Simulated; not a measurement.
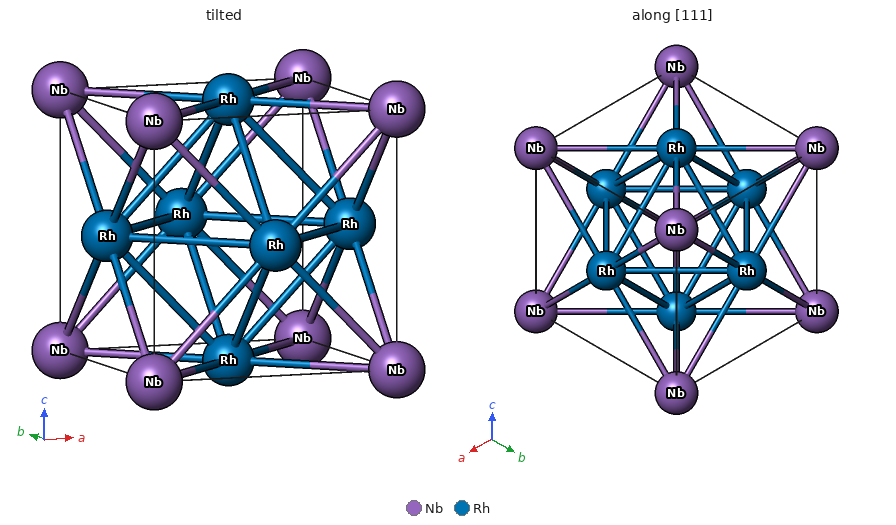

Drawn in the ball-and-stick manner and seen slightly off an axis and along [111]. Lines trace the edges of the unit cell. Cell: a = 3.818 Å, b = 3.818 Å, c = 3.857 Å, α = 90.00°, β = 90.00°, γ = 90.00°.

- Chemical formula NbRh3.
- Strictly the space group is P4/mmm (No. 123, within 0.01 Å). It is a distorted form of a primitive cubic structure, space group Pm-3m (No. 221) within 0.25 Å: Cu₃Au (L1₂) type.
- One cell contains 1 Nb, 3 Rh, 4 atoms in all.
- Each Nb atom is coordinated by twelve Rh in a cuboctahedral arrangement at about 2.7 Å. Rh is coordinated by eight Rh and four Nb in a cuboctahedral arrangement (about 2.7 Å to Rh, 2.7 Å to Nb).
- The bonds build a three-dimensional framework.

Origin of the cell: a structure as deposited in the Crystallography Open Database. The cell was then strained or its atoms displaced on purpose. A calculation with the program used it as input.

Timing: the run behind this (4 atoms in its input) took 58 s of wall time on one thread of Arm Neoverse V1, with a peak memory of 1 GiB. The host was shared, so the time is rough. The program was a development build.
